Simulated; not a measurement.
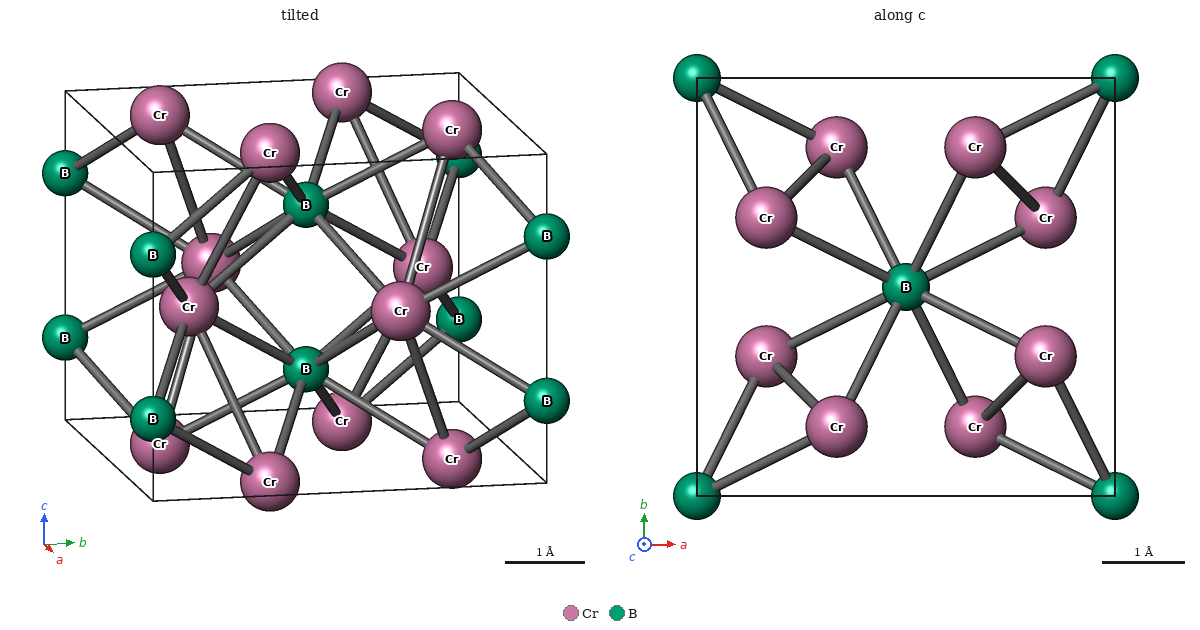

The image is a ball-and-stick drawing of a crystal, viewed slightly off an axis and along the c axis. One conventional unit cell is framed, with atoms on its boundary repeated. Cell: a = 5.13 Å, b = 5.13 Å, c = 4.28 Å, α = 90.00°, β = 90.00°, γ = 90.00°.

The cell started as a structure as deposited in the Crystallography Open Database. Earlier steps of the study may have refined or changed the cell and positions. It was run through an electronic-structure code as a DFT input.

State composition, symmetry and coordination.

Answer. The formula is Cr$_{2}$B. Its lattice is body-centred tetragonal, its space group I4/mcm (No. 140). Content of the cell: 8 Cr, 4 B (Z = 4). The Cr atoms are each bonded to four B and three Cr (about 2.2 Å to B, 2.4 to 2.5 Å to Cr). B is coordinated by eight Cr at about 2.2 Å. Some metal-metal contacts may not be counted. The bonds build a three-dimensional framework.

The numbers come from an electronic-structure code, DFT PBE, scalar-relativistic, plane waves, PAW, using a 420 eV plane-wave basis, k-points about 0.16 Å⁻¹ apart, Gaussian smearing of 0.1 eV, no spin polarisation (a spin-restricted run, not always the ground state).

Predict the gap.

Answer. No gap: in this calculation bands cross the Fermi level.

What does a Bader analysis give?

Answer. Cr +0.51 e; B -1.02 e.

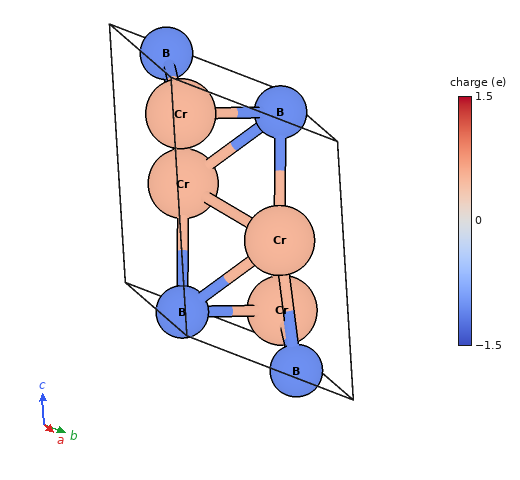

The atoms coloured by those charges. The run's cell of 6 atoms is drawn, so axes and origin can differ from the first picture.

Are forces and stress small enough to call this relaxed?

Answer. Yes. All forces vanish to within 0.01 eV/Å. The pressure is 0.0 GPa, close to zero.

Run time: the PBE single point behind this (6 atoms in its input) took 1.9 min of wall time on one thread of Intel Xeon at 2.7 GHz, with a peak memory of 0.73 GiB. The command was `dft run input.yaml --threads 1 --pin off --max-ram 2560MiB --backend cpu --events-out ev --progress --plain --runs-dir out`. The host was shared with other jobs. The program was a development build.
